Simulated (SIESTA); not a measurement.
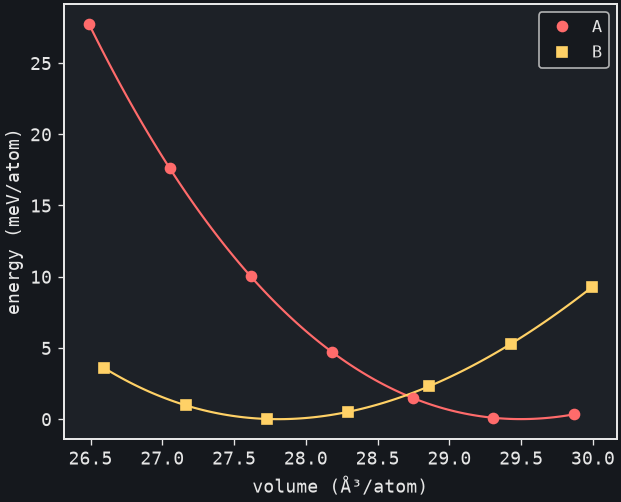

The figure compares two calculations of the energy against volume, each curve from its own zero. The first is for KCl, space group Pm-3m (No. 221).

The cell holds 2 atoms.

Method: DFT in numerical atomic orbitals with pseudopotentials, no spin polarisation; energies at scaled volumes of the given cell, shape and fractions fixed, counted from the fit's minimum, third-order Birch-Murnaghan fit (SIESTA 5.4.2). Level: PBE.

k mesh 7×7×7; occupations Fermi–Dirac; smearing width 0.05 eV; potentials PseudoDojo 0.4 standard, converted to PSML; program settings basis DZP, mesh cutoff 800 Ry.

In the second, K is replaced by Tl on all its sites, which gives TlCl in the same structure.

Q: Which of A and B is the second calculation, and what did the change do?

A: A. The equilibrium volume rises from 27.81 to 29.50 Å³/atom (+6.1 %) and the bulk modulus rises from 20.0 to 23.6 GPa (+18 %).

For KCl, limits of the calculation: mulliken charges of long orbitals.

For TlCl, limits of the calculation: mulliken charges of long orbitals; spin-orbit coupling left out, heavy elements.

V0 and the bulk modulus come from third-order Birch–Murnaghan fits.

Of two timed runs behind this (PBE equation of state; inputs of 2 atoms), the shorter needed 4.7 min of wall time and the longer 7.8 min, on one thread of Arm Neoverse V1. The hosts were shared with other jobs.
